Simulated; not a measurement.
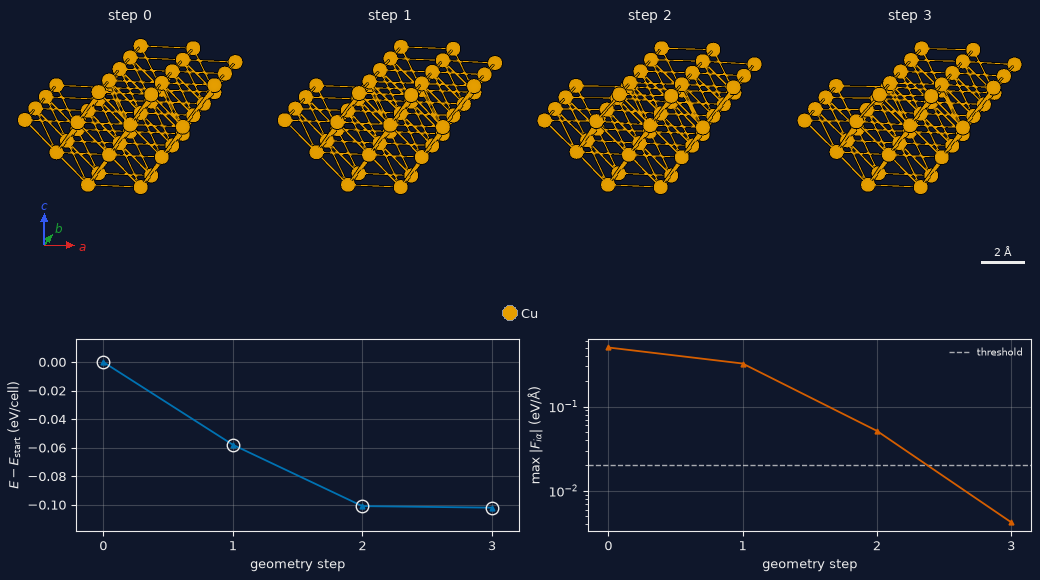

Frames of a constrained relaxation of a slab of composition Cu (cut from the Fm-3m phase), marked on the history of the run. The picture is a ball-and-stick view of the atoms within 5.8 Å of the atom that moves most (axes of the 1 × 2 repeat of the cell, outlined in the plane, without the vacuum), seen slightly off an axis.

Case: stripe over 3 of 6 cells, two steps. 12 atoms are held fixed.

Level of theory: DFT PBEsol, scalar-relativistic, plane waves, PAW. Set-up: plane-wave cutoff 420 eV; k-point mesh 3 × 14 × 1; occupations gaussian; smearing width 0.1 eV; no spin polarisation; dipole correction; atoms relaxed in a fixed cell; force threshold 0.02 eV/Å; at most 45 steps.

**What happens along the run?**

The largest moves, 0.13 Å, are those of Cu atoms. The lattice vectors keep their values. Some distances before and after: Cu–Cu 2.520 → 2.433 Å, Cu–Cu 2.520 → 2.461 Å, Cu–Cu 2.520 → 2.571 Å, Cu–Cu 2.520 → 2.489 Å. Over 3 geometry steps the energy falls by 0.102 eV per cell of the calculation. The largest force component left free by the constraints goes from 0.5 to 0.0042 eV/Å. From step 0 to 1: Cu atoms move most (0.05 Å), energy −57.9 meV per cell of the calculation. From step 1 to 2: Cu atoms move most (0.07 Å), energy −43.0 meV per cell of the calculation. From step 2 to 3: energy −1.1 meV per cell of the calculation.

```
step  E − E(0), meV/atom  largest force component, eV/Å
   0                0.00                         0.5035
   1               -2.14                         0.3249
   2               -3.74                         0.0516
   3               -3.78                         0.0042
```

Time and hardware: a run of the PBEsol relaxation behind this (27 atoms in its input) needed 6.9 min of wall time on 4 threads of Intel Xeon 6975P-C (Granite Rapids), with a peak memory of 5.4 GiB. The command was `dft run input.yaml --threads 4 --pin off --max-ram 12288MiB --backend cpu --events-out ev --progress --plain --runs-dir out`. The host was shared, so the time is rough. The program was a development build.
